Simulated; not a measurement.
Al

The calculation's input:

```
crystal:
  lattice:
    - [-1.4181422459, -2.4562944223, 9.322149455]
    - [1.4181422459, -2.4562944223, 0.0]
    - [9.1369354249, 5.2752121271, 0.1910953157]
  atoms:
    - { symbol: Al, position: [-0.0009898616, 0.5004949308, 0.0482881403] }
    - { symbol: Al, position: [-0.0057396771, 0.0028698386, 0.2799970666] }
    - { symbol: Al, position: [-0.0104894927, 0.5052447463, 0.511705993] }
    - { symbol: Al, position: [-0.0152393082, 0.0076196541, 0.7434149194] }
    - { symbol: Al, position: [0.2319899661, 0.384005017, 0.8785784598] }
    - { symbol: Al, position: [0.2462394127, 0.8768802936, 0.1834516806] }
    - { symbol: Al, position: [0.2414895972, 0.3792552014, 0.415160607] }
    - { symbol: Al, position: [0.2367397816, 0.8816301092, 0.6468695334] }
    - { symbol: Al, position: [0.482385784, 0.758807108, 0.8592693826] }
    - { symbol: Al, position: [0.4966352307, 0.2516823847, 0.1641426034] }
    - { symbol: Al, position: [0.4918854151, 0.7540572924, 0.3958515298] }
    - { symbol: Al, position: [0.4871355996, 0.2564322002, 0.6275604562] }
    - { symbol: Al, position: [0.7470310486, 0.6264844757, 0.1448335263] }
    - { symbol: Al, position: [0.7422812331, 0.1288593835, 0.3765424527] }
    - { symbol: Al, position: [0.7375314175, 0.6312342912, 0.608251379] }
    - { symbol: Al, position: [0.732781602, 0.133609199, 0.8399603054] }
basis:
  ecutwfc: 420
kpoints:
  mp_grid: { grid: [5, 17, 5] }
hamiltonian:
  xc: pbesol
scf:
  occupations: { method: gaussian, width: 0.15 }
output:
  forces: true
  stress: true
  eigenvalues: true
  write_density: true
  write_potential: true
  elf: true
  volumetric_format: npy
```

Launched as:

```sh
dft run input.yaml --threads 2 --pin off --max-ram 5120MiB --backend cpu --events-out ev --progress --plain --runs-dir out
```

Below, planes, directions and counts refer to the conventional cell (a = 19.28 Å, b = 2.84 Å, c = 10.55 Å, α = 90.00°, β = 103.72°, γ = 90.00°).

Space group Cm; a cell that goes back to a database of computed crystals (as listed there, or changed since), not necessarily the ambient phase; not relaxed (largest force 0.7 eV/Å); computed pressure about −3 GPa in this cell.

Level of theory: DFT PBEsol, scalar-relativistic, plane waves, PAW.

Question: Predict the valence pseudo-density and electron localisation function between the atoms.

Answer: Al–Al (2.84 Å): ρ is about 0.21 e/Å³ halfway; the ELF peaks at about 0.70 between the atoms.

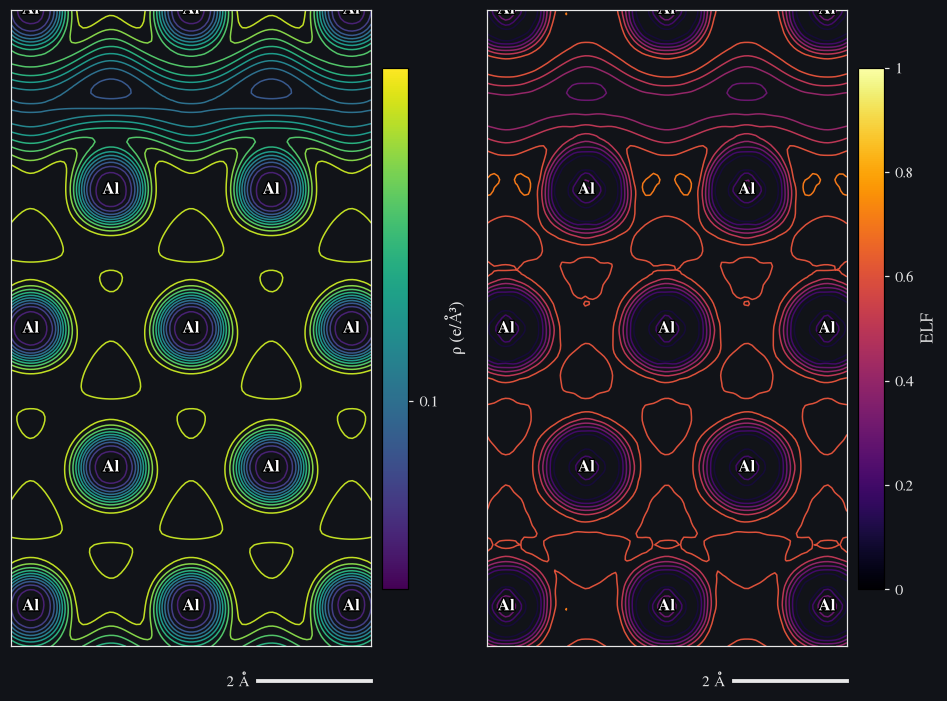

Computed valence pseudo-density and electron localisation function on the (100) plane of the conventional cell, in this order. 

In a PAW calculation such maps are meaningful between the atoms, not at the nuclei.

Timing: the PBEsol single point behind this (16 atoms in its input) took 48 s of wall time on 2 threads of AMD EPYC 9R45 (Zen 5), with a peak memory of 1.8 GiB. The host was shared, and the program was a development build.
